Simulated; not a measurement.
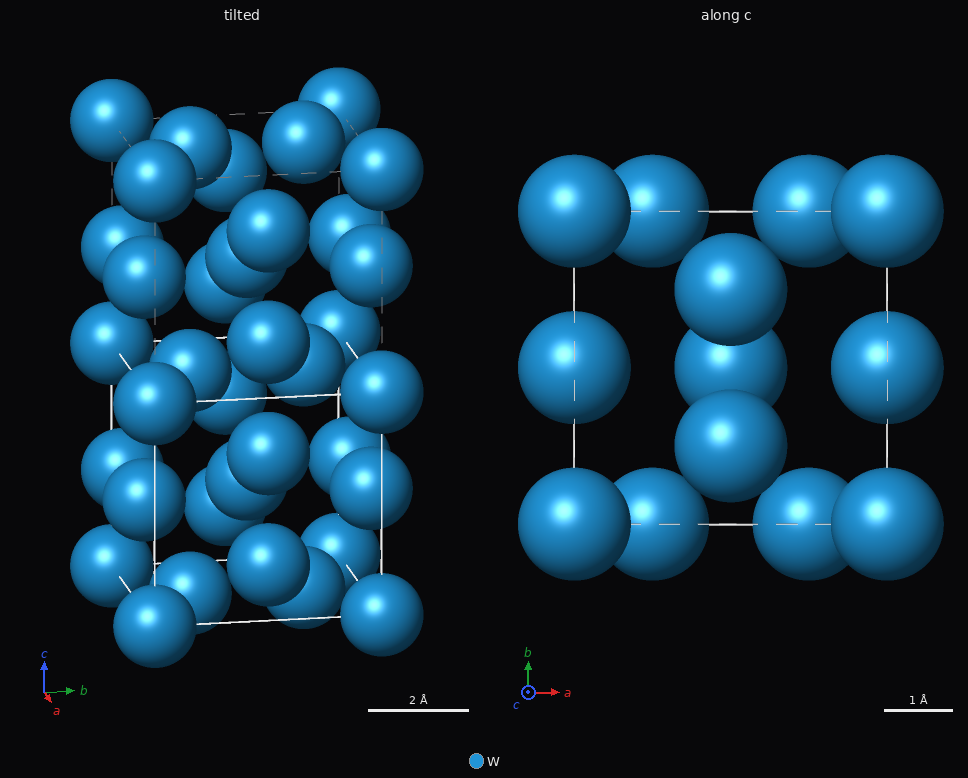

Spheres-only model, viewed slightly off an axis and along the c axis. The conventional unit cell (solid box) is repeated to 1×1×2 cells.

W, space group Pm-3n (No. 223), a = 4.63 Å, b = 4.63 Å, c = 4.63 Å, α = 90.00°, β = 90.00°, γ = 90.00°.

Computed with DFT PBEsol, scalar-relativistic, plane waves, PAW. Settings: E_cut = 420 eV, the zone sampled with 8×8×8 points, Gaussian smearing of 0.15 eV, no spin polarisation.

Question: What is the electronic character?

Answer: A metal: bands cross the Fermi level.

Question: State the hydrostatic pressure.

Answer: The computed pressure is 131.9 GPa (compressed: it would expand).

Its origin is a structure as deposited in the Crystallography Open Database. The cell was then strained or its atoms displaced on purpose. It was run through an electronic-structure code as a DFT input.

At this level of theory the run's own cell isn't at rest (compressed, at 132 GPa), so its distances can differ from those at equilibrium, the more so the softer the solid.

Time and hardware: the PBEsol single point behind this (8 atoms in its input) took 4.9 s of wall time on 2 threads of Arm Neoverse V2, with a peak memory of 0.47 GiB. The host was shared, and the program was a development build.
